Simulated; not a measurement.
**Run report: TiH2, phonon calculation (part 1 of 2)**

System: TiH2 (I4/mmm, 3 atoms in the cell).
Method: DFT PBE, scalar-relativistic, plane waves, PAW, no spin polarisation.

The structure derives from an entry of the Crystallography Open Database. It belongs to a series of runs on one base structure; here: electron-phonon coupling, resistivity and closed forms of Tc. Figures and captions count atoms from 1; the log counts them from 0 in places.

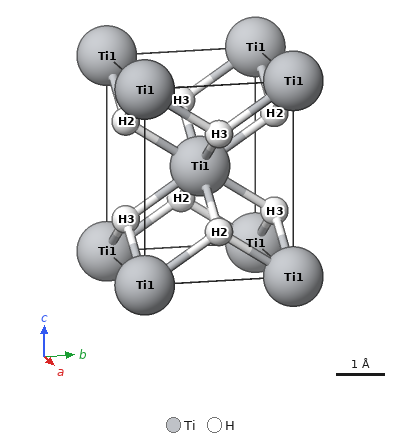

**Figure 1.** The input geometry (ball-and-stick view of the cell 2 times as large as that of the calculation, set on its symmetry axes, seen slightly off an axis; atoms are numbered from 1 in the order of the input). An atom can appear more than once, as a periodic image.

## The input
```yaml
crystal:
  lattice:
    - [-1.6021982487, 1.6021982487, 2.09988732]
    - [1.6021982487, -1.6021982487, 2.09988732]
    - [1.6021982487, 1.6021982487, -2.09988732]
  atoms:
    - { symbol: Ti, position: [0.0, 0.0, 0.0] }
    - { symbol: H, position: [0.75, 0.25, 0.5] }
    - { symbol: H, position: [0.25, 0.75, 0.5] }
basis:
  ecutwfc: 420
  ecutrho_ratio: 4
kpoints:
  mp_grid: { grid: [14, 14, 14] }
hamiltonian:
  xc: pbe
scf:
  occupations: { method: methfessel_paxton, width: 0.2 }
output: {}
phonons:
  supercell: [2, 2, 2]
  qpath:
    path:
      - [[0.0, 0.0, 0.0], [0.0, 0.0, 0.5], [0.25, 0.25, 0.25], [0.0, 0.5, 0.0], [0.0, 0.0, 0.0], [0.5, 0.5, -0.5], [0.39553938, 0.60446062, -0.39553938]]
      - [[-0.39553938, 0.39553938, 0.39553938], [0.0, 0.0, 0.0]]
      - [[0.0, 0.0, 0.5], [-0.29107877, 0.29107877, 0.5]]
      - [[0.5, 0.5, -0.29107877], [0.5, 0.5, -0.5]]
    npoints: 6
  electrical_resistivity: { mesh: [28, 28, 28], temperatures: [50, 100, 200, 300, 500] }
  superconductivity: { mesh: [28, 28, 28], eliashberg_equations: false }
```

Run on 8 threads of Arm Neoverse V1, 24 GiB of memory available, shared host.

Command:
```bash
dft run input.yaml --threads 8 --pin off --max-ram 15360MiB --backend cpu --events-out ev --progress --plain --runs-dir out
```

## Log
```
Warning: phonons: the dynamical matrix that this run interpolates holds no multipole term above the dipole-dipole one, and a site of this crystal is no centre of inversion, so its interpolated transverse optical and acoustic branches and sound speeds can stay off near Gamma, and the density of states and the thermodynamics with them. What a run solves at a wave vector of phonons.qpoints, Gamma apart, where the deck admits one, is free of this, and under fd what a larger phonons.supercell samples
Engine: dft, aarch64-unknown-linux-gnu
Pseudopotentials: kind: paw
Pseudopotential: Ti, paw, valence charge 12, recommended cutoff 420 eV (normal), Ti.paw
Pseudopotential: H, paw, valence charge 1, recommended cutoff 420 eV (normal), H.paw
Functional definition: PBE
  parameter kappa = 0.804
  parameter beta = 0.06672455060314922
  exchange = pbe_x(kappa = kappa, mu = beta*pi^2/3)
  correlation = pbe_c(beta = beta)
Crystal: 24 atoms, lattice volume = 172.496 Å³
Basis set: ecut = 420 eV, 3375 PW (Γ), exchange–correlation on 90×90×90 points (8 copies of the dense FFT grid, shifted against one another)
Bands: 88, of which v1, the nominal top of the filled ones, is band 56 counted from 1 (55 counted from 0)
Symmetry: 128 space group operations
k-points: 40 of 343
Non-local potential: Ti, projectors of the file, l = 0: 3, l = 1: 2, l = 2: 3, l = 3: 1
Non-local potential: H, projectors of the file, l = 0: 2, l = 1: 1
PAW form: soft (Blöchl's): semilocal exchange-correlation on the pseudo side does not see the compensation charge
PAW one-centre angular grid: Ti, 590 points (default); XC on 64 Gauss nodes
PAW one-centre angular grid: H, 110 points (default); XC on 64 Gauss nodes
Initial density: handed on by an earlier stage of this run
Initial wavefunctions: those handed on with the density
Functional: x = pbe(κ = 0.804, μ = 0.2195149727645171), c = pbe(β = 0.06672455060314922)
SCF iter   1: F=—  HF=-20263.148780 eV  |F-HF|=—  |Δ(HF+E_count)|=         —  Δρ=1.05e-7  dr2=5.76e-12  ethr=1.00e-12  ⟨swp⟩=3.0  Hψ=8329  notcnv=0
preconditioner: auto → Kerker (q_TF=auto, 2.539 Å⁻¹)  [metal: Δε(μ)=0.011 eV  Ē_g=6.973 eV  σ=0.200 eV  W_gap=0.04  n_scr=58 (ndim 8)  ℏωp=19.6 eV  f_vac=0.000  D(μ)=9.30/eV (n_scr^D=80)]
SCF iter   2: F=-20263.148780 eV  HF=-20263.148780 eV  |F-HF|=3.64e-12  |Δ(HF+E_count)|=  7.28e-12  S|Δr|=    0.00e0  Δρ=6.39e-8  dr2=2.35e-12  ethr=1.00e-12  ⟨swp⟩=2.2  Hψ=5961  notcnv=0
SCF 1 converged in 2 iterations: F = -20263.148780 eV  dr2 = 2.35e-12
  greatest PAW one-centre occupation: 0.999 electrons in one spin orbital (limit 2), on the Ti atom at site 21 (counted from 0), in its partial waves of l = 0
Crystal: 3 atoms, lattice volume = 21.562 Å³
Basis set: ecut = 420 eV, 411 PW (Γ), exchange–correlation on 48×48×48 points (8 copies of the dense FFT grid, shifted against one another)
Bands: 11, of which v1, the nominal top of the filled ones, is band 7 counted from 1 (6 counted from 0)
Symmetry: 16 space group operations
k-points: 244 of 2744
Initial density: read from a saved state, or passed on in memory by an earlier SCF of this step, an earlier step, the calling program or the single point that the run made first
Initial wavefunctions: pseudopotential atomic-orbital guess
iter 1 solved again at ethr=5.94e-10 eV; its pass at ethr=3.10e-3 eV (dr2=8.32e-8 eV) is discarded
SCF iter   1: F=—  HF=-2532.893604 eV  |F-HF|=—  |Δ(HF+E_count)|=         —  Δρ=7.73e-7  dr2=6.07e-11  ethr=5.94e-10  ⟨swp⟩=3.0  Hψ=21561  notcnv=0
preconditioner: auto → none  [metal: Δε(μ)=0.011 eV  Ē_g=6.975 eV  σ=0.200 eV  W_gap=0.04  n_scr=8 (ndim 8)  ℏωp=19.6 eV  f_vac=0.000  D(μ)=1.16/eV (n_scr^D=14)]
SCF iter   2: F=-2532.893597 eV  HF=-2532.893597 eV  |F-HF|=4.27e-11  |Δ(HF+E_count)|=   6.03e-6  S|Δr|=    0.00e0  Δρ=5.75e-7  dr2=6.32e-11  ethr=1.00e-12  ⟨swp⟩=3.3  Hψ=7275  notcnv=0
SCF 2 converged in 2 iterations: F = -2532.893597 eV  dr2 = 6.32e-11
  greatest PAW one-centre occupation: 0.999 electrons in one spin orbital (limit 2), on the Ti atom at site 0 (counted from 0), in its partial waves of l = 0
phonons: the bands overlap, so this run is a metal and interpolates without the dipole-dipole term. If the crystal is really an insulator or semiconductor, its LO-TO splitting is missing
Symmetry: 2 space group operations
k-points: 100 of 343 (time reversal used)
iter 1 solved again at ethr=1.84e-8 eV; its pass at ethr=3.10e-3 eV (dr2=2.06e-5 eV) is discarded
SCF iter   1: F=—  HF=-20263.148646 eV  |F-HF|=—  |Δ(HF+E_count)|=         —  Δρ=1.17e-4  dr2=2.59e-5  ethr=1.84e-8  ⟨swp⟩=2.0  Hψ=29985  notcnv=0  defer=100
preconditioner: auto → Kerker (q_TF=auto, 2.539 Å⁻¹)  [metal: Δε(μ)=0.010 eV  Ē_g=6.974 eV  σ=0.200 eV  W_gap=0.04  n_scr=58 (ndim 8)  ℏωp=19.6 eV  f_vac=0.000  D(μ)=9.30/eV (n_scr^D=80)]
SCF iter   2: F=—  HF=-20263.148642 eV  |F-HF|=—  |Δ(HF+E_count)|=   3.39e-6  S|Δr|=    0.00e0  Δρ=6.36e-5  dr2=1.17e-5  ethr=1.84e-8  ⟨swp⟩=1.0  Hψ=6958  notcnv=0  defer=100
SCF iter   3: F=—  HF=-20263.148640 eV  |F-HF|=—  |Δ(HF+E_count)|=   1.97e-6  S|Δr|=    0.00e0  Δρ=1.16e-5  dr2=8.35e-7  ethr=1.04e-8  ⟨swp⟩=2.0  Hψ=9284  notcnv=0  defer=100
SCF iter   4: F=—  HF=-20263.148739 eV  |F-HF|=—  |Δ(HF+E_count)|=   9.91e-5  S|Δr|=    0.00e0  Δρ=5.29e-6  dr2=4.32e-8  ethr=7.45e-10  ⟨swp⟩=2.0  Hψ=9311  notcnv=0  defer=100
SCF iter   5: F=—  HF=-20263.148739 eV  |F-HF|=—  |Δ(HF+E_count)|=   3.71e-9  S|Δr|=    0.00e0  Δρ=7.47e-7  dr2=1.71e-9  ethr=3.86e-11  ⟨swp⟩=2.1  Hψ=9303  notcnv=0  defer=100
SCF iter   6: F=—  HF=-20263.148739 eV  |F-HF|=—  |Δ(HF+E_count)|=  3.13e-10  S|Δr|=    0.00e0  Δρ=2.02e-7  dr2=8.00e-11  ethr=1.52e-12  ⟨swp⟩=2.0  Hψ=9264  notcnv=0  defer=100
SCF iter   7: F=—  HF=-20263.148739 eV  |F-HF|=—  |Δ(HF+E_count)|=  7.28e-12  S|Δr|=    0.00e0  Δρ=6.96e-8  dr2=7.86e-12  ethr=1.00e-12  ⟨swp⟩=1.0  Hψ=6958  notcnv=0  defer=100
SCF iter   8: F=-20263.148739 eV  HF=-20263.148739 eV  |F-HF|=0.00e0  |Δ(HF+E_count)|=  3.64e-12  S|Δr|=    0.00e0  Δρ=1.72e-8  dr2=6.66e-13  ethr=1.00e-12  ⟨swp⟩=4.0  Hψ=25635  notcnv=0
SCF 3 converged in 8 iterations: F = -20263.148739 eV  dr2 = 6.66e-13
  greatest PAW one-centre occupation: 0.999 electrons in one spin orbital (limit 2), on the Ti atom at site 9 (counted from 0), in its partial waves of l = 0
iter 1 solved again at ethr=1.81e-8 eV; its pass at ethr=3.10e-3 eV (dr2=2.03e-5 eV) is discarded
SCF iter   1: F=—  HF=-20263.148664 eV  |F-HF|=—  |Δ(HF+E_count)|=         —  Δρ=1.03e-4  dr2=2.06e-5  ethr=1.81e-8  ⟨swp⟩=1.8  Hψ=24398  notcnv=0  defer=100
SCF iter   2: F=—  HF=-20263.148662 eV  |F-HF|=—  |Δ(HF+E_count)|=   1.91e-6  S|Δr|=    0.00e0  Δρ=6.19e-5  dr2=7.88e-6  ethr=1.81e-8  ⟨swp⟩=1.0  Hψ=6958  notcnv=0  defer=100
SCF iter   3: F=—  HF=-20263.148763 eV  |F-HF|=—  |Δ(HF+E_count)|=   1.00e-4  S|Δr|=    0.00e0  Δρ=5.56e-6  dr2=3.25e-8  ethr=7.04e-9  ⟨swp⟩=2.1  Hψ=8907  notcnv=0  defer=100
SCF iter   4: F=—  HF=-20263.148763 eV  |F-HF|=—  |Δ(HF+E_count)|=   8.61e-9  S|Δr|=    0.00e0  Δρ=1.16e-6  dr2=2.62e-9  ethr=2.90e-11  ⟨swp⟩=2.1  Hψ=9788  notcnv=0  defer=100
SCF iter   5: F=—  HF=-20263.148763 eV  |F-HF|=—  |Δ(HF+E_count)|=  4.37e-11  S|Δr|=    0.00e0  Δρ=2.28e-7  dr2=1.07e-10  ethr=2.34e-12  ⟨swp⟩=2.0  Hψ=9504  notcnv=0  defer=100
SCF iter   6: F=—  HF=-20263.148763 eV  |F-HF|=—  |Δ(HF+E_count)|=    0.00e0  S|Δr|=    0.00e0  Δρ=7.87e-8  dr2=1.34e-11  ethr=1.00e-12  ⟨swp⟩=5.0  Hψ=28432  notcnv=0
SCF iter   7: F=-20263.148763 eV  HF=-20263.148763 eV  |F-HF|=0.00e0  |Δ(HF+E_count)|=  3.64e-12  S|Δr|=    0.00e0  Δρ=2.06e-8  dr2=1.25e-12  ethr=1.00e-12  ⟨swp⟩=4.2  Hψ=25737  notcnv=0
SCF 4 converged in 7 iterations: F = -20263.148763 eV  dr2 = 1.25e-12
iter 1 solved again at ethr=2.53e-12 eV; its pass at ethr=3.10e-3 eV (dr2=2.83e-9 eV) is discarded
SCF iter   1: F=—  HF=-20263.148763 eV  |F-HF|=—  |Δ(HF+E_count)|=         —  Δρ=1.49e-6  dr2=2.98e-9  ethr=2.53e-12  ⟨swp⟩=2.0  Hψ=25781  notcnv=0  defer=9
preconditioner: auto → Kerker (q_TF=auto, 2.539 Å⁻¹)  [metal: Δε(μ)=0.010 eV  Ē_g=6.973 eV  σ=0.200 eV  W_gap=0.04  n_scr=58 (ndim 8)  ℏωp=19.6 eV  f_vac=0.000  D(μ)=9.30/eV (n_scr^D=80)]
SCF iter   2: F=—  HF=-20263.148763 eV  |F-HF|=—  |Δ(HF+E_count)|=   6.86e-9  S|Δr|=    0.00e0  Δρ=7.10e-7  dr2=3.37e-10  ethr=2.53e-12  ⟨swp⟩=2.5  Hψ=12987  notcnv=0  defer=9
SCF iter   3: F=—  HF=-20263.148763 eV  |F-HF|=—  |Δ(HF+E_count)|=  1.42e-10  S|Δr|=    0.00e0  Δρ=3.97e-7  dr2=1.14e-10  ethr=1.00e-12  ⟨swp⟩=1.0  Hψ=6958  notcnv=0  defer=9
SCF iter   4: F=-20263.148763 eV  HF=-20263.148763 eV  |F-HF|=0.00e0  |Δ(HF+E_count)|=  6.91e-11  S|Δr|=    0.00e0  Δρ=3.65e-8  dr2=1.19e-12  ethr=1.00e-12  ⟨swp⟩=4.0  Hψ=28966  notcnv=0
SCF 5 converged in 4 iterations: F = -20263.148763 eV  dr2 = 1.19e-12
Initial density: superposition of atomic densities (neutral atoms: chi_scale 0, normalization atom), corrected by the library's trained network
SCF iter   1: F=—  HF=-2532.893531 eV  |F-HF|=—  |Δ(HF+E_count)|=         —  Δρ=5.83e-3  dr2=3.03e-3  ethr=1.77e-3  ⟨swp⟩=4.2  Hψ=13367  notcnv=0
preconditioner: auto → none  [metal: Δε(μ)=0.015 eV  Ē_g=6.964 eV  σ=0.200 eV  W_gap=0.06  n_scr=8 (ndim 8)  ℏωp=19.6 eV  f_vac=0.000  D(μ)=1.16/eV (n_scr^D=14)  sad-step TF]
SCF iter   2: F=—  HF=-2532.893464 eV  |F-HF|=—  |Δ(HF+E_count)|=   6.66e-5  S|Δr|=    0.00e0  Δρ=3.43e-3  dr2=1.12e-3  ethr=2.16e-5  ⟨swp⟩=1.0  Hψ=4636  notcnv=0
SCF iter   3: F=—  HF=-2532.893607 eV  |F-HF|=—  |Δ(HF+E_count)|=   1.43e-4  S|Δr|=    0.00e0  Δρ=3.56e-4  dr2=2.36e-5  ethr=8.03e-6  ⟨swp⟩=2.3  Hψ=3355  notcnv=0
SCF iter   4: F=—  HF=-2532.893605 eV  |F-HF|=—  |Δ(HF+E_count)|=   2.68e-6  S|Δr|=    0.00e0  Δρ=3.24e-4  dr2=2.15e-5  ethr=1.69e-7  ⟨swp⟩=2.0  Hψ=4499  notcnv=0
SCF iter   5: F=—  HF=-2532.893598 eV  |F-HF|=—  |Δ(HF+E_count)|=   6.26e-6  S|Δr|=    0.00e0  Δρ=1.24e-4  dr2=3.00e-6  ethr=1.53e-7  ⟨swp⟩=2.1  Hψ=3061  notcnv=0
SCF iter   6: F=—  HF=-2532.893597 eV  |F-HF|=—  |Δ(HF+E_count)|=   1.39e-6  S|Δr|=    0.00e0  Δρ=2.89e-5  dr2=1.59e-7  ethr=2.14e-8  ⟨swp⟩=2.9  Hψ=4269  notcnv=0
SCF iter   7: F=—  HF=-2532.893597 eV  |F-HF|=—  |Δ(HF+E_count)|=   4.13e-7  S|Δr|=    0.00e0  Δρ=3.43e-6  dr2=2.30e-9  ethr=1.13e-9  ⟨swp⟩=3.0  Hψ=4530  notcnv=0
SCF iter   8: F=-2532.893597 eV  HF=-2532.893597 eV  |F-HF|=8.19e-12  |Δ(HF+E_count)|=  7.55e-10  S|Δr|=    0.00e0  Δρ=2.34e-7  dr2=1.07e-11  ethr=1.00e-12  ⟨swp⟩=1.3  Hψ=8292  notcnv=0
SCF 6 converged in 8 iterations: F = -2532.893597 eV  dr2 = 1.07e-11
NSCF: frozen V_eff on 1639 k-points
SCF converged after 2 iterations
Stability not checked: this state was not tested for a lower state beside it, because cold or Methfessel-Paxton smearing, or corrected tetrahedra, fill the levels in a way that the test cannot read (fill_not_monotonic; see scf.lower_state_search)
Free energy (F): -20263.148780 eV
Harris-Foulkes:  -20263.148780 eV  (|F-HF|=3.64e-12)
Internal energy: -20263.160303 eV  (E = F + TS)
E sigma→0 (E₀):  -20263.151661 eV
Entropy (-TS):   0.011523 eV (0.480 meV/atom)
Fermi energy:    12.062156 eV
--- Per-component energies (eV) ---
  E_band       = -1384.606498
  E_kinetic    = 2420.597203
  E_local      = -7031.516188  (includes V_loc(G=0)·N_el)
  E_nonlocal   = 83.259600
  E_hartree    = 2850.535596
  E_xc         = -938.150888
  E_vxc        = -1181.795214  (∫ρ·V_xc dr)
  E_paw        = -8388.730617  (= ΣΔE_a)
  E_vpaw       = -1376.204162  (= ΣTr[D̂ρ^β])
  E_aug_tail   = -0.018910  (compensation charges beyond the density's cutoff)
  E_ewald      = -9259.136100
  E_smearing   = 0.011523  (= −TS)
  E_closure    = -0.000000  (closes the sum)
  Σ components = -20263.148780   (vs F -20263.148780, Δ=0.00e0)
```

Cost: the PBE phonon run behind this took 3.3 min of wall time on 8 threads of Arm Neoverse V1. The machine was shared, and the program was a development build.
